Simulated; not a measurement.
## GaIr: 5 runs along one coordinate

System: GaIr (2 atoms in the cell).
Method: Kohn-Sham DFT of a periodic cell, PBE, built-in PAW, no spin polarisation.

The 5 runs differ only in the geometry, by an even scaling of the cell at fixed fractional positions. The structure derives from an entry of the Crystallography Open Database.

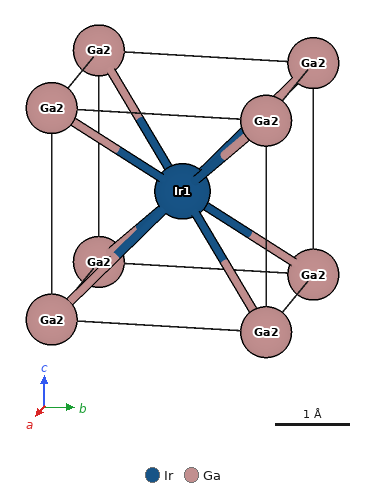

Figure 1. The structure of run 3 (ball-and-stick view of the cell of the calculation, seen slightly off an axis; atoms are numbered from 1 in the order of the input).

### Input of run 3
```yaml
crystal:
  lattice:
    - [2.9838383187, 0.0, 0.0]
    - [0.0, 2.9838383187, 0.0]
    - [0.0, 0.0, 2.9838383187]
  atoms:
    - { symbol: Ir, position: [0.5, 0.5, 0.5] }
    - { symbol: Ga, position: [0.0, 0.0, 0.0] }
hamiltonian:
  xc: pbe
  pseudopotentials: { kind: paw }
kpoints:
  mp_grid: { grid: [9, 9, 9] }
scf:
  occupations: { method: fermi_dirac, width: 0.05 }
output:
  forces: true
  stress: true
  eigenvalues: true
```

Command:
```bash
dft run input.yaml --threads 2 --pin off --max-ram 5120MiB --backend cpu --events-out ev --progress --plain --runs-dir out
```

Lattice vectors (Å) and fractional positions of run 3:
```
   2.983838    0.000000    0.000000
   0.000000    2.983838    0.000000
   0.000000    0.000000    2.983838
Ir  0.500000  0.500000  0.500000
Ga  0.000000  0.000000  0.000000
```

Run 4 differs from it as follows:
```diff
-    - [2.9838383187, 0.0, 0.0]
-    - [0.0, 2.9838383187, 0.0]
-    - [0.0, 0.0, 2.9838383187]
+    - [3.0238946195, 0.0, 0.0]
+    - [0.0, 3.0238946195, 0.0]
+    - [0.0, 0.0, 3.0238946195]
```

### Results, with one run withheld

| run | volume per atom (Å³) | free energy per atom, from the lowest run given (meV) | pressure (GPa) | gap on the mesh (eV) |
| --- | --- | --- | --- | --- |
| 1 | 12.741 | 140.72 | 32.76 | 0.00 |
| 2 | 13.012 | 91.66 | 25.37 | 0.00 |
| 3 | 13.283 | 54.41 | 18.79 | 0.00 |
| 4 | 13.825 | ? | ? | ? |
| 5 | 14.367 | 0.00 | −1.19 | 0.08 |

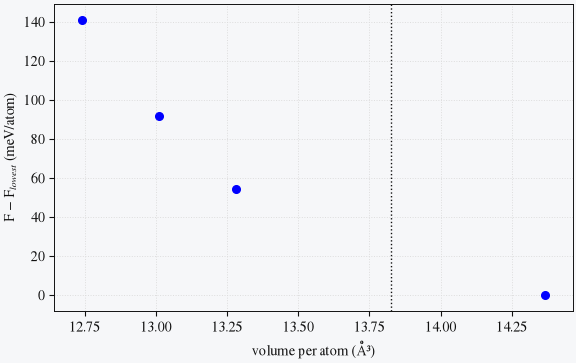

Figure 2. Free energy per atom of the runs given; the dotted line marks run 4.

Estimate the energy of run 4 from the others.

A quadratic polynomial in V^(−2/3) (the Birch–Murnaghan form), fitted to the 4 runs given, misses them by at most 0.10 meV per atom. With x = V^(−2/3) − 0.17789 Å⁻², it reads F = 49.148 + 12561 x + 7.9484e+05 x² (meV per atom). At run 4 it gives 9.91 meV per atom, and the run itself gives 10.37. The slope of the fit gives a pressure −dF/dV of 7.71 GPa there, and the run prints 7.66 GPa. The fit has its minimum at 14.268 Å³ per atom, where V d²F/dV² gives 229 GPa: the bulk modulus at this level, since symmetry fixes the shape and the positions. The gap on the mesh lies between 0.00 eV (run 1) and 0.08 eV (run 5); run 4 has 0.00 eV. These are gaps of this functional on this mesh, which can miss the band edges; they aren't the measured gap.

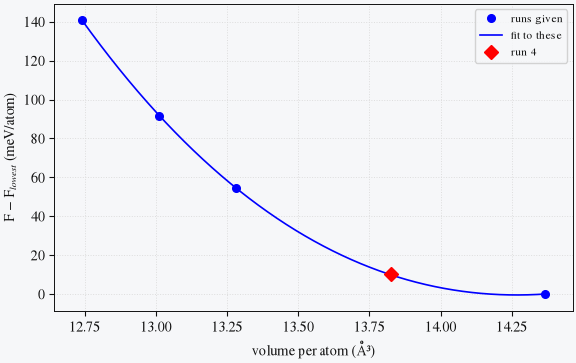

Figure 3. The fit and the withheld run.

### Output, shortened to warnings, some set-up lines, iterations and results (run 4)
```
Basis set: ecut = 420 eV, 515 PW (Γ), exchange–correlation on 48×48×48 points (8 copies of the dense FFT grid, shifted against one another)
Symmetry: 48 space group operations
k-points: 35 of 729
Initial density: superposition of atomic densities (neutral atoms: chi_scale 0, normalization atom), corrected by the library's trained network
[...]
SCF iter   1: F=—  HF=-15719.034893 eV  |F-HF|=—  |Δ(HF+E_count)|=         —  Δρ=5.86e-3  dr2=5.92e-3  ethr=1.77e-3  ⟨swp⟩=4.6  Hψ=2769  notcnv=0
SCF iter   2: F=—  HF=-15719.034837 eV  |F-HF|=—  |Δ(HF+E_count)|=   5.60e-5  Δρ=3.54e-3  dr2=2.79e-3  ethr=1.97e-5  ⟨swp⟩=1.3  Hψ=979  notcnv=0
SCF iter   3: F=—  HF=-15719.034423 eV  |F-HF|=—  |Δ(HF+E_count)|=   4.14e-4  Δρ=5.64e-4  dr2=4.41e-5  ethr=9.31e-6  ⟨swp⟩=2.5  Hψ=1041  notcnv=0
SCF iter   4: F=—  HF=-15719.034401 eV  |F-HF|=—  |Δ(HF+E_count)|=   2.21e-5  Δρ=3.09e-4  dr2=9.28e-6  ethr=1.47e-7  ⟨swp⟩=2.1  Hψ=1044  notcnv=0
SCF iter   5: F=—  HF=-15719.034395 eV  |F-HF|=—  |Δ(HF+E_count)|=   6.12e-6  Δρ=1.01e-4  dr2=8.50e-7  ethr=3.09e-8  ⟨swp⟩=2.0  Hψ=840  notcnv=0
SCF iter   6: F=-15719.034394 eV  HF=-15719.034394 eV  |F-HF|=7.17e-8  |Δ(HF+E_count)|=   4.68e-7  Δρ=2.23e-5  dr2=4.84e-8  ethr=3.33e-10  ⟨swp⟩=4.6  Hψ=2676  notcnv=0
SCF 1 converged in 6 iterations: F = -15719.034394 eV  dr2 = 4.84e-8
SCF converged after 6 iterations
Free energy (F): -15719.034394 eV
Harris-Foulkes:  -15719.034394 eV  (|F-HF|=7.17e-8)
Internal energy: -15719.029663 eV  (E = F + TS)
E sigma→0 (E₀):  -15719.032028 eV
Entropy (-TS):   -0.004732 eV (-2.366 meV/atom)
Fermi energy:    20.579979 eV
--- Per-component energies (eV) ---
  E_band       = -71.791641
  E_kinetic    = 744.091275
  E_local      = -2634.743118  (includes V_loc(G=0)·N_el)
  E_nonlocal   = 499.650175
  E_hartree    = 1163.399033
  E_xc         = -338.503916
  E_vxc        = -360.181045  (∫ρ·V_xc dr)
  E_paw        = -11214.935266  (= ΣΔE_a)
  E_vpaw       = -647.419273  (= ΣTr[D̂ρ^β])
  E_aug_tail   = -0.000078  (compensation charges beyond the density's cutoff)
  E_ewald      = -3937.987767
  E_smearing   = -0.004732  (= −TS)
  E_closure    = 0.000000  (closes the sum)
  Σ components = -15719.034394   (vs F -15719.034394, Δ=0.00e0)
--- Forces (eV/Å), atoms counted from 1 ---
  atom   1  Ir     0.00000000    -0.00000000    -0.00000000
  atom   2  Ga    -0.00000000     0.00000000     0.00000000
  max |Σ_I F_I| component: 9.95e-29 eV/Å
--- Stress (GPa, compression-positive) ---
        7.662690      -0.000000       0.000000
        0.000000       7.662690       0.000000
        0.000000       0.000000       7.662690
  P = ⅓ Tr σ = 7.6627 GPa (76.627 kbar)
```

Notes: Spin–orbit coupling is left out, which matters for Ir.

Time and hardware: 5 timed runs behind this (PBE single point; inputs of 2 atoms) took 0.54 to 0.64 s of wall time each (median 0.59 s), on 2 threads of AMD EPYC 7R43 (Zen 3). The hosts were shared with other jobs. The program was a development build.
